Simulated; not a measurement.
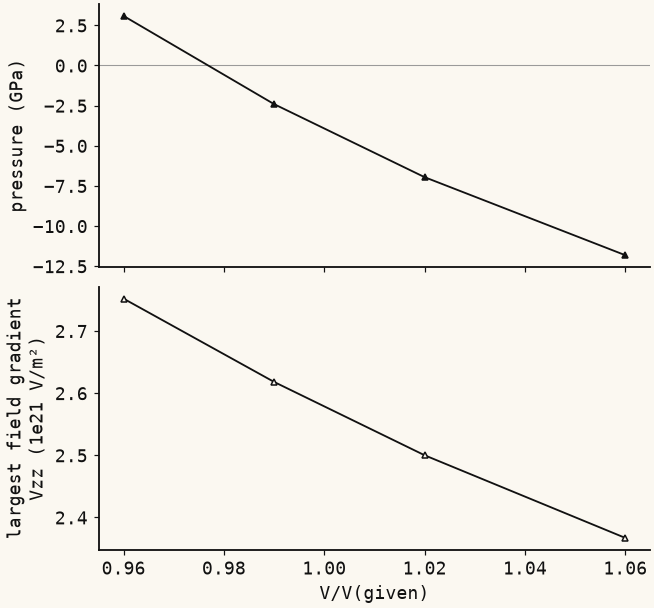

The plot gives the computed pressure and largest field gradient Vzz against V/V(given) for Cu₃Pd, space group P4/mmm (No. 123).

The given structure:
```cif
data_structure
_symmetry_space_group_name_H-M 'P 1'
_symmetry_Int_Tables_number 1
_cell_length_a 3.6970
_cell_length_b 3.6970
_cell_length_c 3.6590
_cell_angle_alpha 90.000
_cell_angle_beta 90.000
_cell_angle_gamma 90.000
_cell_volume 50.01
loop_
_atom_site_label
_atom_site_type_symbol
_atom_site_fract_x
_atom_site_fract_y
_atom_site_fract_z
_atom_site_occupancy
Cu1 Cu 0.00000 0.50000 0.50000 1
Cu2 Cu 0.50000 0.00000 0.50000 1
Cu3 Cu 0.50000 0.50000 0.00000 1
Pd1 Pd 0.00000 0.00000 0.00000 1
```

Computed with an electronic-structure code: periodic Kohn-Sham DFT of a crystal at fixed atoms, scaled to the stated factor times the given cell; pressure positive in compression. Level: PBEsol.

- method: all-electron PAW
- relativity: scalar
- k mesh: 11×11×11
- occupations: Fermi–Dirac
- smearing width: 0.05 eV
- nucleus: Gaussian

V(given) is 12.50 Å³/atom.

> How does the pressure vary with V/V(given)?

It falls from 3.1 GPa at V/V(given) 0.96 to −11.8 GPa at 1.06, and changes sign near 0.98.

> What does the largest field gradient Vzz do across the range?

It falls from 2.752 1e21 V/m² at V/V(given) 0.96 to 2.367 1e21 V/m² at 1.06.

Note: field gradient without spin-orbit coupling on heavy atoms; no gap: field gradients move with the k mesh; the atomic fractions, and in a volume scan the shape, are frozen while scaling, which makes layered, chain and framework solids too stiff.

Timing: 4 timed runs behind this (inputs of 4 atoms) needed 32 to 38 s of wall time each, on one thread of Intel Xeon 6975P-C (Granite Rapids). Launch command: `dft run input.yaml --threads 1 --pin off --max-ram 4096MiB --backend cpu --events-out ev --progress --plain --runs-dir out`. The hosts were shared, so the times are rough. The program was a development build.
